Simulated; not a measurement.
**W₁₂C: a failed or faulty run and its cure**

System: W₁₂C (slab, 13 atoms in the cell).
Method of run 1: DFT, PBE, plane waves, PAW, PAW set soft_1.

The structure derives from an entry of the Crystallography Open Database. The input holds or restrains some coordinates. Text and figures count atoms from 1; the logs count them from 0 in places.

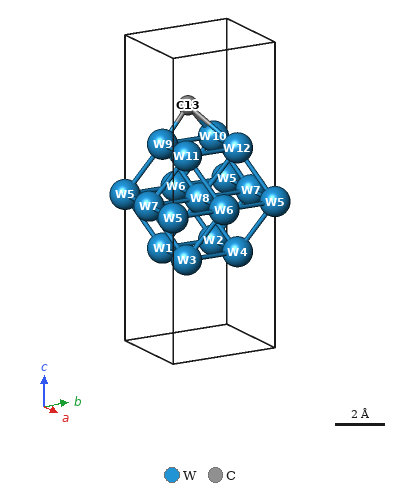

Fig. 1: The structure as given in the input (ball-and-stick view of the cell of the calculation, with the vacuum cut short, seen slightly off an axis; atoms are numbered from 1 in the order of the input). An atom can appear more than once, as a periodic image.

### Input file, run 1
```yaml
crystal:
  lattice:
    - [5.5143287196, 0.0, 0.0]
    - [-1.8381095732, 5.1989589751, 0.0]
    - [0.0, 0.0, 19.8562160745]
  atoms:
    - { symbol: W, position: [0.25, 0.25, 0.201448251] }
    - { symbol: W, position: [0.25, 0.75, 0.201448251] }
    - { symbol: W, position: [0.75, 0.25, 0.201448251] }
    - { symbol: W, position: [0.75, 0.75, 0.201448251] }
    - { symbol: W, position: [0.0, 0.0, 0.3111437104] }
    - { symbol: W, position: [0.0, 0.5, 0.3111437104] }
    - { symbol: W, position: [0.5, 0.0, 0.3111437104] }
    - { symbol: W, position: [0.5, 0.5, 0.3111437104] }
    - { symbol: W, position: [0.25, 0.25, 0.4208362783] }
    - { symbol: W, position: [0.25, 0.75, 0.4208362783] }
    - { symbol: W, position: [0.75, 0.25, 0.4208362783] }
    - { symbol: W, position: [0.75, 0.75, 0.4208362783] }
    - { symbol: C, position: [0.25, 0.5, 0.49436489] }
basis:
  ecutwfc: 420
kpoints:
  mp_grid: { grid: [5, 5, 1] }
hamiltonian:
  xc: pbe
  pseudopotentials: { kind: paw, paw: { folder: soft_1 } }
scf:
  occupations: { method: gaussian, width: 0.1 }
  mixing: { algorithm: broyden, beta: 1.5, ndim: 1, preconditioner: none }
  max_iter: 75
output:
  forces: true
  eigenvalues: true
relax:
  adjacent_minimum: "off"
  f_tol: 0.025
  max_steps: 16
  constraints:
    - { sites: [0, 1, 2, 3, 4, 5, 6, 7, 8, 9, 10, 11] }
    - { sites: [12], fix: xy }
efield:
  axis: 3
  dipole_correction: true
  ramp_width: 0.04
```

Launched with:
```bash
dft run input.yaml --threads 4 --pin off --max-ram 12288MiB --backend cpu --events-out ev --progress --plain --runs-dir out
```

Hardware: 4 threads of Arm Neoverse N1, 98 GiB of memory available, shared host.

### Output (run 1)
```
Error: invalid value for `scf.mixing.beta`: must be finite and in (0, 1]; got 1.5
```

**Diagnose this run and give a change of the input that cures it.**

A setting was made wrong on purpose: mixing far too strong (`scf.mixing`). Undamped mixing lets the charge slosh. The program refused the input: “invalid value for `scf.mixing.beta`: must be finite and in (0, 1]; got 1.5”

A run of the same system that converges differs from this input as follows (lines with − go, lines with + come):
```diff
-  mixing: { algorithm: broyden, beta: 1.5, ndim: 1, preconditioner: none }
-  max_iter: 75
```

### Output, shortened to warnings, some set-up lines, iterations and results (run 2)
```
Basis set: ecut = 420 eV, 11115 PW (Γ), exchange–correlation on 80×80×270 points (8 copies of the dense FFT grid, shifted against one another)
Symmetry: 2 space group operations
k-points: 13 of 25
Initial density: superposition of atomic densities (neutral atoms: chi_scale 0, normalization atom)
[...]
SCF iter   1: F=—  HF=-124875.362540 eV  |F-HF|=—  |Δ(HF+E_count)|=         —  Δρ=4.77e-2  dr2=3.69e1  ethr=3.10e-3  p=0.000 e·Å  D=2.06e-7 V/Å  ΔV_dip=-0.00 eV  …
SCF iter   2: F=—  HF=-124870.800539 eV  |F-HF|=—  |Δ(HF+E_count)|=    4.56e0  Δρ=3.30e-2  dr2=1.08e1  ethr=3.10e-3  p=-0.022 e·Å  D=-6.99e-3 V/Å  ΔV_dip=0.14 eV  …
SCF iter   3: F=—  HF=-124869.068328 eV  |F-HF|=—  |Δ(HF+E_count)|=    1.73e0  Δρ=6.82e-3  dr2=6.06e-1  ethr=3.10e-3  p=-0.070 e·Å  D=-2.24e-2 V/Å  ΔV_dip=0.44 eV  …
SCF iter   4: F=—  HF=-124868.996519 eV  |F-HF|=—  |Δ(HF+E_count)|=   7.18e-2  Δρ=2.38e-3  dr2=6.53e-2  ethr=3.53e-4  p=-0.091 e·Å  D=-2.88e-2 V/Å  ΔV_dip=0.57 eV  …
SCF iter   5: F=—  HF=-124868.988477 eV  |F-HF|=—  |Δ(HF+E_count)|=   8.04e-3  Δρ=8.46e-4  dr2=6.98e-3  ethr=3.80e-5  p=-0.107 e·Å  D=-3.39e-2 V/Å  ΔV_dip=0.67 eV  …
[... 19 lines ...]
SCF iter   2: F=—  HF=-124869.062790 eV  |F-HF|=—  |Δ(HF+E_count)|=   1.18e-5  Δρ=8.31e-6  dr2=1.06e-6  ethr=2.23e-9  p=-0.106 e·Å  D=-3.36e-2 V/Å  ΔV_dip=0.67 eV  …
SCF iter   3: F=—  HF=-124869.062790 eV  |F-HF|=—  |Δ(HF+E_count)|=   3.85e-8  Δρ=3.81e-6  dr2=2.77e-7  ethr=6.19e-10  p=-0.106 e·Å  D=-3.36e-2 V/Å  ΔV_dip=0.67 eV  …
SCF iter   4: F=-124869.062790 eV  HF=-124869.062790 eV  |F-HF|=1.12e-8  |Δ(HF+E_count)|=   3.96e-8  Δρ=1.35e-6  dr2=3.06e-8  ethr=5.81e-11  p=-0.106 e·Å  D=-3.36e-2 V/Å  …
SCF 4 converged in 4 iterations: F = -124869.062790 eV  dr2 = 3.06e-8
relax step   4: F+E_penalty+E_count = -124869.06279011 eV  Δ(F+E_penalty+E_count) = -3.636e-6 eV  max|allowed force component| = 1.149e-2 eV/Å  Δτ_max = 0.0000 Å  (4 SCF …
SCF converged after 4 iterations
Free energy (F): -124869.062790 eV
Harris-Foulkes:  -124869.062790 eV  (|F-HF|=1.12e-8)
Internal energy: -124869.005867 eV  (E = F + TS)
E sigma→0 (E₀):  -124869.034329 eV
Entropy (-TS):   -0.056923 eV (-4.379 meV/atom)
Fermi energy:    4.256114 eV
Dipole field:    D = -0.033657 V/Å  (p = -0.105881 e·Å, saw-weighted, corrected)
Work function:   Φ+ = 5.5319 eV   Φ− = 4.8636 eV
Levels:          The Fermi level and band energies are counted from a zero that moves with the ramp; work functions are not
--- Per-component energies (eV) ---
  E_band       = -4022.601208
  E_kinetic    = 5123.524984
  E_local      = -146013.748621  (includes V_loc(G=0)·N_el)
  E_nonlocal   = -275.507765
  E_hartree    = 70958.213766
  E_xc         = -3243.756389
  E_vxc        = -2812.833488  (∫ρ·V_xc dr)
  E_paw        = -103033.317143  (= ΣΔE_a)
  E_vpaw       = -1956.722845  (= ΣTr[D̂ρ^β])
  E_aug_tail   = 0.001796  (compensation charges beyond the density's cutoff)
  E_efield     = 0.001782  (sawtooth field / dipole correction)
  E_vefield    = -3.744223  (∫n·V_field dr)
  E_ewald      = 51615.581722
  E_smearing   = -0.056923  (= −TS)
  E_closure    = 0.000000  (closes the sum)
  Σ components = -124869.062790   (vs F -124869.062790, Δ=0.00e0)
--- Forces (eV/Å), atoms counted from 1 ---
  atom   1  W      0.07943270    -0.04647732    -0.08507918
  atom   2  W     -0.07943270     0.04647732    -0.08507918
  atom   3  W     -0.01698918    -0.16535043     0.05766767
  atom   4  W      0.01698918     0.16535043     0.05766767
  atom   5  W     -0.16415953    -0.44122023    -0.51124346
  atom   6  W     -0.09687830    -0.25426043    -0.37681898
  atom   7  W      0.16415953     0.44122023    -0.51124346
  atom   8  W      0.09687830     0.25426043    -0.37681898
  atom   9  W      0.11395837    -0.71134763     1.00787131
  atom  10  W     -0.11395837     0.71134763     1.00787131
  atom  11  W     -0.29055962     0.11208620    -0.09811543
  atom  12  W      0.29055962    -0.11208620    -0.09811543
  atom  13  C      0.00000000     0.00000000     0.01148921
  max |Σ_I F_I| component: 5.30e-5 eV/Å
--- Relaxed structure (4 steps of the walk, 4 accepted, 0 SCFs on fresh bases) ---
  F+E_penalty+E_count = -124869.06279011 eV   max|allowed force component| = 1.149e-2 eV/Å
  atoms:
    - { symbol: W, position: [0.25, 0.25, 0.20144825100000002] }
    - { symbol: W, position: [0.25, 0.75, 0.20144825100000002] }
    - { symbol: W, position: [0.7499999999999999, 0.25, 0.20144825100000002] }
    - { symbol: W, position: [0.75, 0.75, 0.20144825100000002] }
    - { symbol: W, position: [0.0, 0.0, 0.31114371040000005] }
    - { symbol: W, position: [2.7755575615628914e-17, 0.5, 0.31114371040000005] }
[...]
```

### The two runs side by side

```tsv
quantity	run 1	run 2
outcome	refused	converged
free energy per atom (eV)	–	−9605.3125
gap on the mesh (eV)	–	0.00
work function (eV)	–	5.53
largest force (eV/Å)	–	1.239
SCF iterations	–	21
irreducible k-points	–	13
```

Notes on run 2: Spin–orbit coupling is left out, which matters for W.
